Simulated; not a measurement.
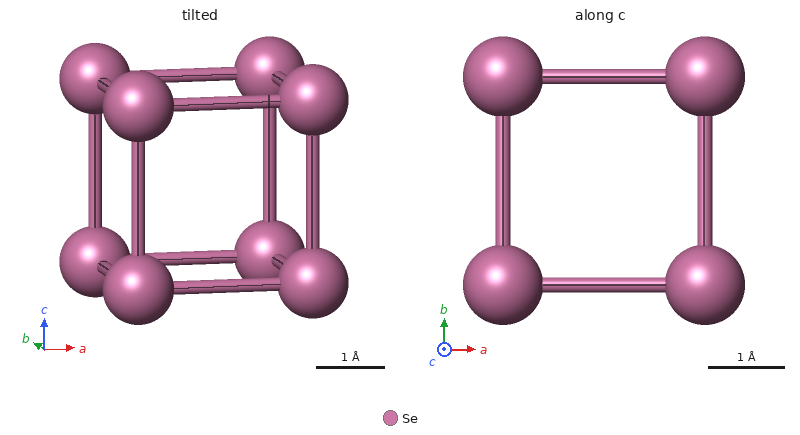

We look at a ball-and-stick model of the crystal slightly off an axis and along the c axis. Atoms at the boundary of the unit cell (the box) are drawn once for each face, edge or corner they touch.

The cell is given by a = 2.673 Å, b = 2.757 Å, c = 2.757 Å, α = 90.00°, β = 90.00°, γ = 90.00°.

Bonding distances used: Se–Se up to 2.78 Å (cut-off distances).

What is the cell content?

1 (selenium), counting shared atoms by their share.

From which higher-symmetry structure does this one deviate slightly?

Strictly the space group is P4/mmm (No. 123, within 0.01 Å). It is a distorted form of a primitive cubic structure, space group Pm-3m (No. 221) within 0.25 Å: simple cubic (α-Po type).

The structure was taken from a structure listed in the Materials Project. The cell was then strained or its atoms displaced on purpose. A calculation with the program used it as input.

At this level of theory the cell isn't at rest (compressed, at 10 GPa), so its distances can differ from those at equilibrium, the more so the softer the solid.

The PBE single point behind this took 10 s of wall time on one thread (processor not recorded). Command: `dft run input.yaml --threads 1 --pin off --max-ram 1331MiB --backend cpu --events-out ev --progress --plain --runs-dir out`. The program was a development build.
